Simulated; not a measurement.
The structure in question:

```
Al In As
1.0
     4.20246    0.00000    0.00000
     0.00000    4.20246    0.00000
     0.00000    0.00000    5.95830
Al In As
1 1 2
Cartesian
  0.0000 0.0000 0.0000
  2.1012 2.1012 2.9792
  0.0000 2.1012 1.3593
  2.1012 0.0000 4.5990
```

**Interpret the file: composition, symmetry and coordination.**

Formula: AlInAs2. The structure has P-4m2 (No. 115) symmetry and a primitive tetragonal lattice. Counting shared atoms by their share gives 1 Al, 1 In, 2 As, or 4 atoms. About every Al there are four As in a tetrahedral arrangement at 2.50 Å. Each In atom has four As in a tetrahedral arrangement at 2.65 Å around it. Each As atom has two Al and two In in a distorted tetrahedral arrangement (2.50 Å to Al, 2.65 Å to In) around it. The bonds build a three-dimensional framework.

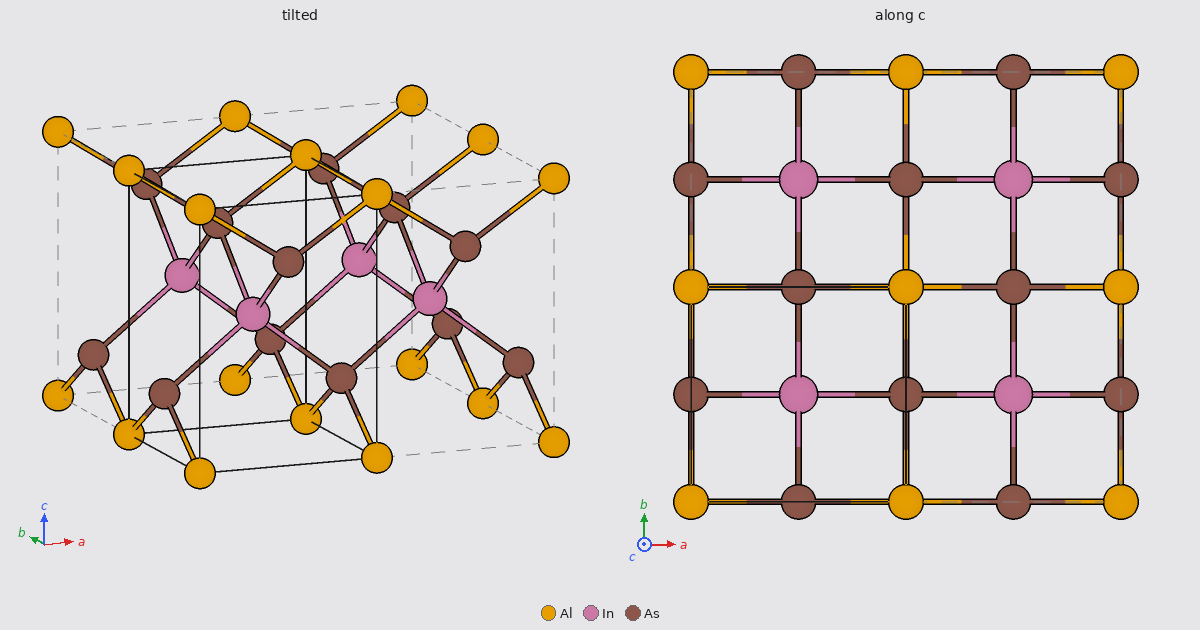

Drawn in the ball-and-stick manner and seen slightly off an axis and along the c axis. A 2×2×1 array of cells is drawn; the conventional unit cell has the solid edges. Colours: aluminium orange, indium pink, arsenic brown.

Origin of the cell: a structure based on an entry of the Crystallography Open Database. The geometry was optimised with DFT PBE, scalar-relativistic, plane waves, PAW.

A run of the PBE cell relaxation behind this (4 atoms in its input) took 29 s (wall time) on 2 threads of Intel Xeon 6975P-C (Granite Rapids), with a peak memory of 0.53 GiB. The command was `dft run input.yaml --threads 2 --pin off --max-ram 5120MiB --backend cpu --events-out ev --progress --plain --runs-dir out`. The host was shared, so the time is rough. The program was a development build.
